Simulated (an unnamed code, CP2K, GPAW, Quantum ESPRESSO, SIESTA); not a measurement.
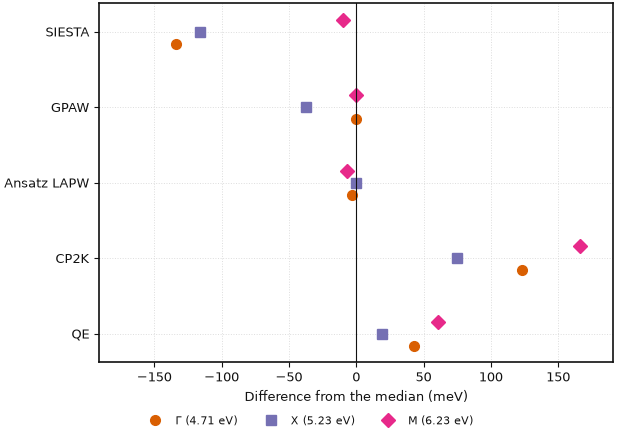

Direct gap at each named k point, for HfO2, space group P4_2/nmc, 6 atoms in the cell; a = 3.558 Å, c = 5.172 Å (tetragonal axes). Five programs ran PBEsol (no spin polarisation, no spin-orbit coupling) on the same cell and 8×8×5 k mesh. The plot shows each result less the median of the plane-wave and all-electron runs, which the legend gives. The smallest gap over all k points computed is less than these values: 4.65 eV in unnamed-code LAPW, from the valence top at (0, 0, 0.4) in reduced coordinates to the conduction bottom at Γ.

### What spread should one expect between these programs?

The plane-wave and all-electron programs (unnamed-code LAPW, Quantum ESPRESSO and GPAW) agree within 69 meV at these points. CP2K departs by up to +166 meV (at M) and SIESTA departs by up to −134 meV (at Γ).

```csv
program,kind,valence electrons,Γ (eV),X (eV),M (eV)
Quantum ESPRESSO,plane waves,48,4.758,5.246,6.293
CP2K,local basis,48,4.838,5.302,6.398
unnamed-code LAPW,all-electron,–,4.712,5.227,6.225
GPAW,plane waves,48,4.715,5.190,6.232
SIESTA,local basis,48,4.581,5.111,6.222
```

Settings. GBRV 1.5 PBEsol, 612 eV cutoff, Fermi-Dirac smearing of 0.05 eV (Quantum ESPRESSO 7.5). POTENTIAL_UZH Hf GTH-PBE-q12, O GTH-PBE-q6; TZVP-MOLOPT-PBE-GTH basis, Fermi-Dirac smearing of 0.05 eV (CP2K 2026.2). all-electron LAPW, Fermi-Dirac smearing of 0.05 eV (unnamed code). PAW data sets generated in the run's folder for this functional, 800 eV cutoff, Fermi-Dirac smearing of 0.05 eV (GPAW 26.7.0). PseudoDojo 0.4 standard (PBEsol files), Fermi-Dirac smearing of 0.05 eV (SIESTA 5.4.2).

Spin-orbit coupling is left out, which matters for Hf. LDA, GGA and most meta-GGA functionals understate gaps. The usual form of HfO2 is monoclinic. CP2K and SIESTA: the basis of atomic orbitals isn't converged, which shifts gaps and empty levels. CP2K: the potentials were made for another functional.

Wall time with 6 atoms in the input: PBEsol single point in the unnamed code, 48 s on 4 threads. The hosts were shared, so the times are rough. The unnamed code was a development build.
